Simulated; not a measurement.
# Single-point calculation, with input and output: CoGe (part 2 of 2)

Continued. System: CoGe (C2/m, 8 atoms in the cell). Method: DFT PBEsol, scalar-relativistic, plane waves, PAW, spin-polarised; cutoff 420 eV, 6×6×4 k-mesh, Gaussian smearing of 0.1 eV, collinear spins. The structure derives from a Materials Project entry.

Geometry of the input (Å; fractional positions):
```
5.8129  -1.8552  0.0000
5.8129  1.8552  0.0000
-0.8038  0.0000  4.8053
Co 0.0000  0.0000  0.0000
Co 0.0000  0.0000  0.5000
Co 0.8044  0.8044  0.6746
Co 0.1956  0.1956  0.3254
Ge 0.8163  0.8163  0.1817
Ge 0.1837  0.1837  0.8183
Ge 0.5698  0.5698  0.2824
Ge 0.4302  0.4302  0.7176
```

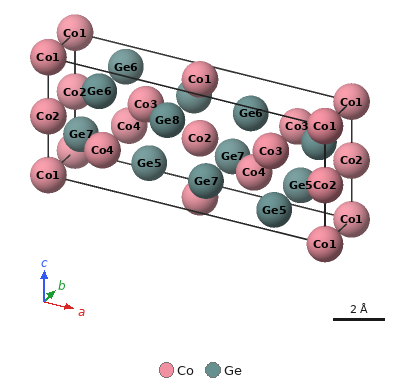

The input geometry (spheres-only view of the cell 2 times as large as that of the calculation, set on its symmetry axes, seen slightly off an axis; atoms are numbered from 1 in the order of the input). An atom can appear more than once, as a periodic image.

```
SCF converged after 25 iterations
an eigenvalue changed by more than its tolerance at an iteration that met the thresholds in force, so the SCF went on 1 time: the last check found none over its tolerance
Magnetization: 0.0000 μB (62.0000 up, 62.0000 down)
Absolute magnetization: 0.0000 μB (∫|ρ↑−ρ↓|, with the PAW one-centre terms)
Spin contamination: 0.0000 ħ² per cell (⟨S²⟩ above its minimum at these occupations)
Per-site moments (μB) at R_I (Å): [(-2.6634575370021926e-6, 0.9783633275175101), (-1.1510156086886432e-6, 0.9681593005219365), (3.3693279594672593e-6, 0.9692111376061784), (3.369327959719569e-6, 0.9692111376061795), (-1.1387947789820702e-7, 0.9995576321302924), (-1.1387947767673079e-7, 0.9995576321302924), (-2.889900094073639e-8, 0.9681593005219365), (-2.8899001017862e-8, 0.9681593005219369)]
Free energy (F): -37388.269138 eV
Harris-Foulkes:  -37388.269138 eV  (|F-HF|=2.72e-9)
Internal energy: -37388.249163 eV  (E = F + TS)
E sigma→0 (E₀):  -37388.259151 eV
Entropy (-TS):   -0.019975 eV (-2.497 meV/atom)
Fermi energy:    15.910351 eV
--- Per-component energies (eV) ---
  E_band       = -1327.660999
  E_kinetic    = 2282.441033
  E_local      = -21039.098611  (includes V_loc(G=0)·N_el)
  E_nonlocal   = 3519.438944
  E_hartree    = 9110.832713
  E_xc         = -937.815389
  E_vxc        = -1086.442648  (∫ρ·V_xc dr)
  E_paw        = -13860.242018  (= ΣΔE_a)
  E_vpaw       = -3225.671035  (= ΣTr[D̂ρ^β])
  E_aug_tail   = 0.001483  (compensation charges beyond the density's cutoff)
  E_ewald      = -16468.232739
  E_core_change = 4.425422  (= ΣΔE_core)
  E_smearing   = -0.019975  (= −TS)
  E_closure    = -0.000000  (closes the sum)
  Σ components = -37388.269138   (vs F -37388.269138, Δ=0.00e0)
--- Forces (eV/Å), atoms counted from 1 ---
  atom   1  Co     0.00000000     0.00000000     0.00000000
  atom   2  Co     0.00000000     0.00000000     0.00000000
  atom   3  Co    -0.08835827    -0.00000000    -0.01294613
  atom   4  Co     0.08835827     0.00000000     0.01294613
  atom   5  Ge     0.08003008     0.00000000     0.01691528
  atom   6  Ge    -0.08003008    -0.00000000    -0.01691528
  atom   7  Ge     0.02369998    -0.00000000    -0.02075204
  atom   8  Ge    -0.02369998     0.00000000     0.02075204
  max |Σ_I F_I| component: 1.04e-17 eV/Å
--- Stress (GPa, compression-positive) ---
       -1.554491      -0.000000      -0.144342
       -0.000000      -0.829212       0.000000
       -0.144342       0.000000      -1.746370
  P = ⅓ Tr σ = -1.3767 GPa (-13.767 kbar)
--- Band table (eV; the first three rows and the last of 94) ---
  k-point 0 ↑: bands = ["-78.5336", "-78.4862", "-78.4004", "-78.3939", "-42.1630", "-42.0033", "-41.9631", "-41.9626", "-41.9366", "-41.9352", "-41.9105", "-41.8467", "-41.8460", "-41.8194", "-41.8117", "-41.7793", "-8.6467", "-8.6176", "-8.6045", "-8.6034", "-8.5908", "-8.5765", "-8.5697", "-8.5545", "-8.5532", "-8.5492", "-8.5476", "-8.5385", "-8.5295", "-8.5226", "-8.5142", "-8.5096", "-8.5034", "-8.4905", "-8.4804", "-8.4715", "2.9253", "6.5876", "7.1722", "8.0234", "10.1668", "10.8102", "11.7150", "12.0211", "12.3380", "12.7464", "12.8798", "13.0900", "13.3519", "13.4070", "13.4481", "13.7946", "14.2162", "14.6648", "14.6799", "14.8667", "14.9215", "14.9939", "15.4012", "15.4040", "15.7125", "16.4773", "16.8252", "16.8687", "17.4673", "17.6564", "18.3625", "20.0417", "20.3261", "20.5337", "21.5708", "21.7050", "22.0675", "22.5672", "23.3584", "23.9275", "23.9284", "24.9351", "26.1042", "26.8266", "27.3567", "27.4369"]
  k-point 1 ↑: bands = ["-78.5318", "-78.4881", "-78.4005", "-78.3939", "-42.1347", "-42.0155", "-41.9601", "-41.9599", "-41.9399", "-41.9334", "-41.9179", "-41.8617", "-41.8458", "-41.8144", "-41.8118", "-41.7831", "-8.6468", "-8.6178", "-8.6069", "-8.6035", "-8.5879", "-8.5737", "-8.5705", "-8.5624", "-8.5532", "-8.5481", "-8.5407", "-8.5386", "-8.5275", "-8.5199", "-8.5142", "-8.5110", "-8.5036", "-8.4893", "-8.4805", "-8.4699", "3.3232", "6.1423", "6.8222", "7.9379", "10.0309", "10.8998", "11.7829", "11.8727", "12.5703", "12.6262", "13.0130", "13.1927", "13.3297", "13.4114", "13.6102", "13.7216", "14.1146", "14.3910", "14.6551", "14.8115", "14.9491", "15.2593", "15.3029", "15.4301", "15.8164", "16.6063", "17.0153", "17.0272", "17.5262", "18.3112", "19.3052", "19.7027", "19.7945", "20.6640", "20.7723", "21.2577", "21.7659", "22.3187", "23.2476", "24.9209", "25.3114", "25.4945", "25.7835", "26.0389", "27.0366", "27.5627"]
  k-point 2 ↑: bands = ["-78.5298", "-78.4902", "-78.4005", "-78.3938", "-42.0871", "-42.0463", "-41.9552", "-41.9549", "-41.9449", "-41.9315", "-41.9297", "-41.8754", "-41.8457", "-41.8119", "-41.8081", "-41.7884", "-8.6385", "-8.6362", "-8.6003", "-8.5970", "-8.5823", "-8.5821", "-8.5723", "-8.5652", "-8.5512", "-8.5496", "-8.5404", "-8.5307", "-8.5257", "-8.5185", "-8.5162", "-8.5114", "-8.5035", "-8.4872", "-8.4811", "-8.4688", "4.3750", "4.5895", "6.9087", "8.5139", "9.4390", "10.3207", "11.9993", "12.1831", "12.3026", "13.0623", "13.0820", "13.1213", "13.2662", "13.5547", "13.6506", "13.7441", "13.9742", "14.4345", "14.4585", "14.9036", "14.9460", "15.0707", "15.1390", "15.4480", "16.0006", "16.5587", "17.5928", "17.7759", "18.1567", "18.8392", "19.0237", "19.4623", "19.9330", "20.1988", "20.7051", "20.7055", "21.1251", "23.2565", "23.5309", "23.5381", "24.9474", "25.5505", "25.9157", "26.7930", "27.0243", "27.9722"]
  k-point 46 ↓: bands = ["-78.5297", "-78.4902", "-78.4006", "-78.3937", "-42.0863", "-42.0456", "-41.9549", "-41.9522", "-41.9449", "-41.9356", "-41.9286", "-41.8799", "-41.8457", "-41.8119", "-41.8101", "-41.7833", "-8.6395", "-8.6351", "-8.6068", "-8.5887", "-8.5847", "-8.5808", "-8.5740", "-8.5632", "-8.5556", "-8.5448", "-8.5415", "-8.5350", "-8.5234", "-8.5207", "-8.5150", "-8.5048", "-8.5044", "-8.4885", "-8.4823", "-8.4692", "5.0764", "5.1751", "5.3859", "6.7338", "11.3848", "11.7059", "12.1911", "12.3479", "12.3924", "12.6144", "12.8735", "13.0649", "13.3314", "13.6147", "13.6671", "13.7581", "13.7583", "14.6117", "14.6830", "14.7751", "14.8361", "14.9455", "15.0971", "15.4730", "16.2341", "16.8328", "17.0928", "17.2684", "17.6800", "18.6133", "19.3370", "19.4477", "20.2452", "20.2907", "20.4369", "21.5378", "21.7395", "22.5035", "22.5250", "23.0509", "23.9796", "24.3393", "24.3810", "25.0877", "25.5639", "27.1082"]
--- Löwdin populations: 8 sites ---
  site symbol       q [e]    m [muB]
     0     Co     16.5980    -0.0000
     1     Co     16.6157    -0.0000
     2     Co     16.5962     0.0000
     3     Co     16.5962     0.0000
     4     Ge     14.2290    -0.0000
     5     Ge     14.2290    -0.0000
     6     Ge     14.2232    -0.0000
     7     Ge     14.2232    -0.0000
  spilling = 0.005560 (of n_electrons = 124.000000)
```

## File populations.tsv
```
# site	symbol	l	j	q_up	q_dn
# orbitals = lowdin
# n_electrons = 124.000000
# spilling = 0.005560
0	Co	0_3S	-	0.985554	0.985554
0	Co	0_4S	-	0.273486	0.273486
0	Co	1_3P	-	2.996408	2.996408
0	Co	2_3D	-	4.043546	4.043548
1	Co	0_3S	-	0.984660	0.984660
1	Co	0_4S	-	0.279066	0.279066
1	Co	1_3P	-	2.996052	2.996052
1	Co	2_3D	-	4.048055	4.048056
2	Co	0_3S	-	0.987128	0.987128
2	Co	0_4S	-	0.271253	0.271253
2	Co	1_3P	-	2.996677	2.996677
2	Co	2_3D	-	4.043067	4.043064
3	Co	0_3S	-	0.987128	0.987128
3	Co	0_4S	-	0.271253	0.271253
3	Co	1_3P	-	2.996677	2.996677
3	Co	2_3D	-	4.043067	4.043064
4	Ge	0_4S	-	0.738338	0.738338
4	Ge	1_4P	-	1.377313	1.377313
4	Ge	2_3D	-	4.998862	4.998862
5	Ge	0_4S	-	0.738338	0.738338
5	Ge	1_4P	-	1.377313	1.377313
5	Ge	2_3D	-	4.998862	4.998862
6	Ge	0_4S	-	0.725454	0.725454
6	Ge	1_4P	-	1.387663	1.387663
6	Ge	2_3D	-	4.998466	4.998466
7	Ge	0_4S	-	0.725454	0.725454
7	Ge	1_4P	-	1.387663	1.387663
7	Ge	2_3D	-	4.998466	4.998466
```

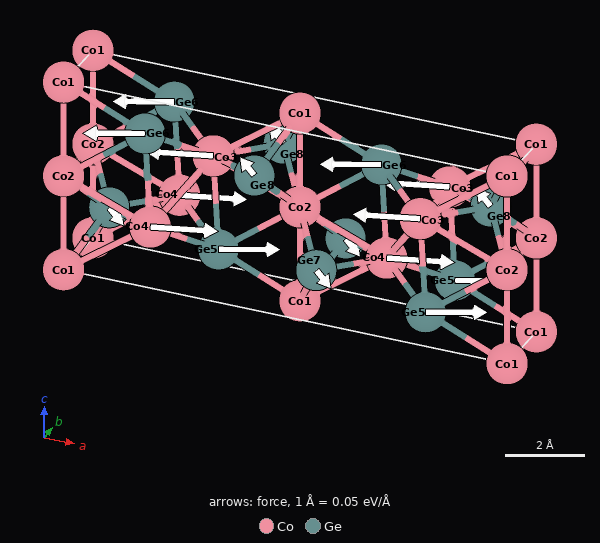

Forces on the atoms as white arrows (ball-and-stick view of the cell 2 times as large as that of the calculation, set on its symmetry axes, seen slightly off an axis; atoms are numbered from 1 in the order of the input). The largest act on Co3, Co4 (0.09 eV/Å); Ge5, Ge6 (0.08 eV/Å); Ge7, Ge8 (0.03 eV/Å). The geometry is not a stationary point of this energy.

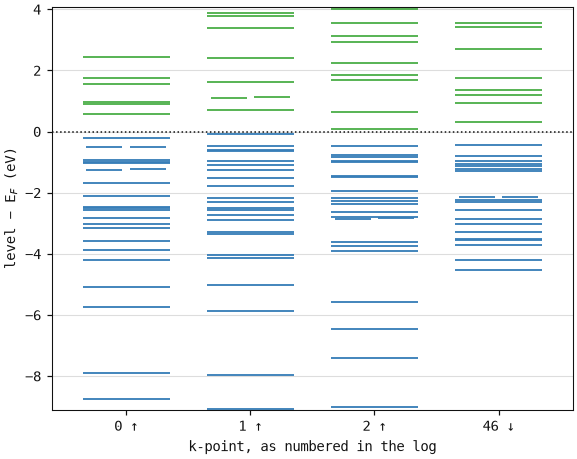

Kohn–Sham levels near the Fermi level (dotted) at the few k-points that the log prints; levels within 0.02 eV of each other stand side by side. The system is metallic on the full mesh.

A run of the PBEsol single point behind this (8 atoms in its input) needed 31 s (wall time) on 2 threads of Intel Xeon 6975P-C (Granite Rapids), with a peak memory of 0.87 GiB. Command: `dft run input.yaml --threads 2 --pin off --max-ram 5120MiB --backend cpu --events-out ev --progress --plain --runs-dir out`. The host was shared, so the time is rough. The program was a development build.
